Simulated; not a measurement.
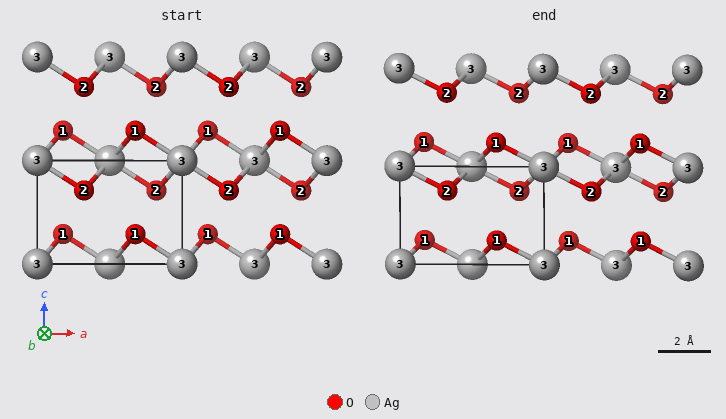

The structure of crystalline AgO$_{2}$ (a generated structure, set up in C2/m) (coarse preliminary run) before (left) and after (right) a relaxation, at one scale.

A ball-and-stick model of the conventional cell (2 times the calculation's cell), repeated 2 × 1 × 2 with one cell outlined, seen along the b axis. Lengths and directions refer to the drawn axes.

Case: Au → Ag, Te → O on all its sites, cell and atoms relaxed.

Theory: DFT r2SCAN, scalar-relativistic, plane waves, PAW.

Input file:
```yaml
crystal:
  lattice:
    - [2.7966796001, -1.6200103532, 0.0018619433]
    - [2.7966796001, 1.6200103532, 0.0018619433]
    - [-0.0001285451, 0.0, 3.9988424268]
  atoms:
    - { symbol: O, position: [0.6773456619, 0.6773456619, 0.7113612655] }
    - { symbol: O, position: [0.3226543381, 0.3226543381, 0.2886387345] }
    - { symbol: Ag, position: [0.0, 0.0, 0.0] }
basis:
  ecutwfc: 500
kpoints:
  mp_grid: { grid: [8, 8, 6] }
hamiltonian:
  xc: r2scan
scf:
  occupations: { method: gaussian, width: 0.1 }
output:
  forces: true
  stress: true
  eigenvalues: true
relax:
  adjacent_minimum: "off"
  f_tol: 0.05
  max_steps: 60
  cell: { stress_tol: 0.5 }
```

Command:
```bash
dft run input.yaml --threads 1 --pin off --max-ram 2560MiB --backend cpu --events-out ev --progress --plain --runs-dir out
```

### Summarise the run.

After 4 accepted moves (5 points after the start) the energy has fallen by 0.366 eV per cell of the calculation. The largest force component goes from 1.5 to 0.035 eV/Å. The pressure goes from −13.25 to 0.03 GPa. The SCF was repeated once at an unchanged geometry on a basis and grid sized afresh for the cell, which shifted the energy by 1.2 meV per cell of the calculation at most. The largest moves relative to the cell, 0.16 Å, are those of O1 and O2. O1 goes roughly along [−1 0 −3]. Ag stays in place. The volume changes by −5.0 %, with a 5.593 → 5.566 Å (−0.5 %), b 3.240 → 3.271 Å (+0.9 %), c 3.999 → 3.783 Å (−5.4 %), β 90.0° → 90.7°. Near-neighbour distances that change, for instance: O1–Ag3 2.222 → 2.102 Å, O1–Ag3 (another image) 2.143 → 2.071 Å. Bond angles that change, for instance: Ag3–O1–Ag3 93.6° → 102.1°, O1–Ag3–O1 93.6° → 102.1°, O1–Ag3–O2 86.4° → 77.9°. The space group, which depends on the tolerance, stays C2/m (No. 12).

Limits of the set-up: an odd number of electrons was run without spin polarisation, which fails if the electron would localise.

The r2SCAN cell relaxation behind this (3 atoms in its input) took 42 s of wall time on one thread of Intel Xeon at 2.7 GHz, with a peak memory of 0.49 GiB. The host was shared with other jobs. The program was a development build.
